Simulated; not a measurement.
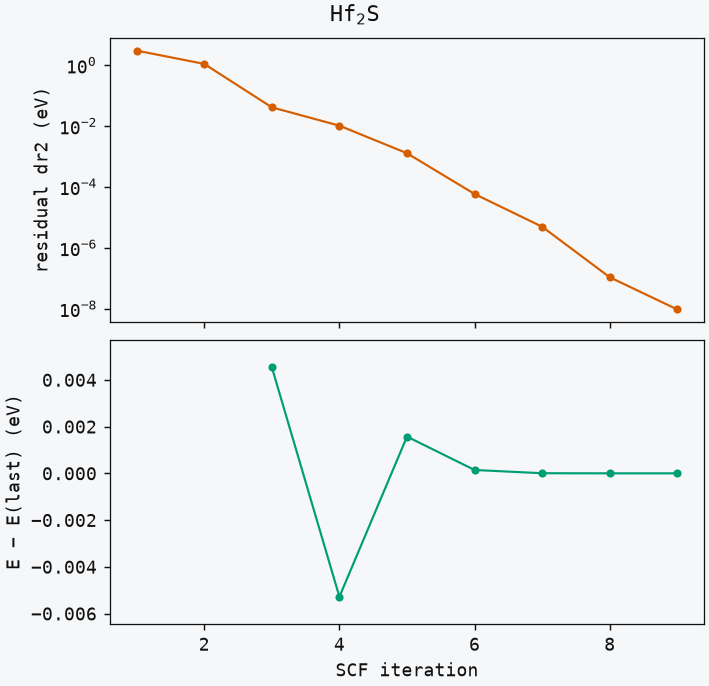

The plot shows the SCF iterations of a calculation: density residual dr2, Harris–Foulkes energy less its last value. The starting density is a sum of atomic densities corrected by a trained network. The first two energies lie far off the scale and aren't drawn.

System: Hf₂S (P6_3/mmc, 6 atoms in the cell).
Method: DFT PBEsol, scalar-relativistic, plane waves, PAW; cutoff 420 eV, 1×1×1 k-mesh, Gaussian smearing of 0.1 eV.

Q: How did this run end?

A: Converged, in 9 iterations. The residual falls at every step.

Q: Read the residual at the first and at the last step drawn.

A: It starts near 3 and ends near 9 × 10⁻⁹ eV.

The PBEsol single point behind this (6 atoms in its input) took 1.1 s of wall time on one thread of Arm Neoverse V2, with a peak memory of 0.3 GiB. The host was shared, so the time is rough. The program was a development build.
